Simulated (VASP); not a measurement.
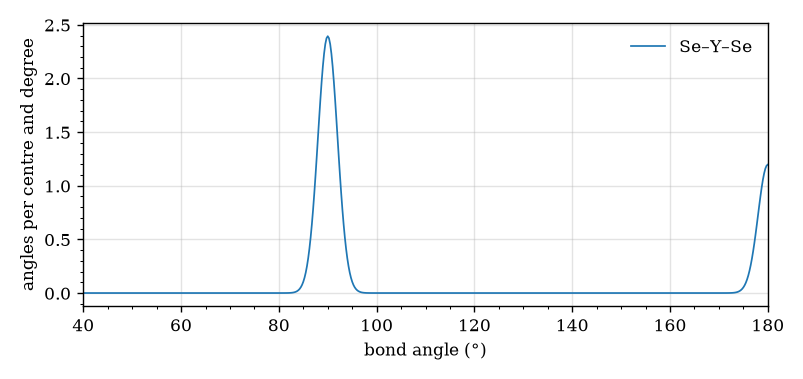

Bond-angle distributions computed from the structure of YSe; each angle is a Gaussian of σ = 2.0°. Bonds counted: Se–Y up to 3.68 Å. Basis of the simulation: the end point of a relaxation with VASP, VASP Kohn-Sham DFT of a periodic cell, TPSSh, VASP PAW PBE potentials, materialsproject.

**Where do the angles cluster?**

Se–Y–Se: 90° (12 per centre); 180° (3 per centre)

**What coordination geometry do the angles point to, counting the bonds named above alone?**

Y has 6 Se neighbours in an octahedral arrangement.

The structure has space group Fm-3m (No. 225); other forms of this composition would give other results.

Timing: the TPSSh cell relaxation behind this (2 atoms in its input) took 14 min on one MPI rank of Intel Xeon Platinum 8488C (Sapphire Rapids). The host was shared with other jobs, which can slow a run.
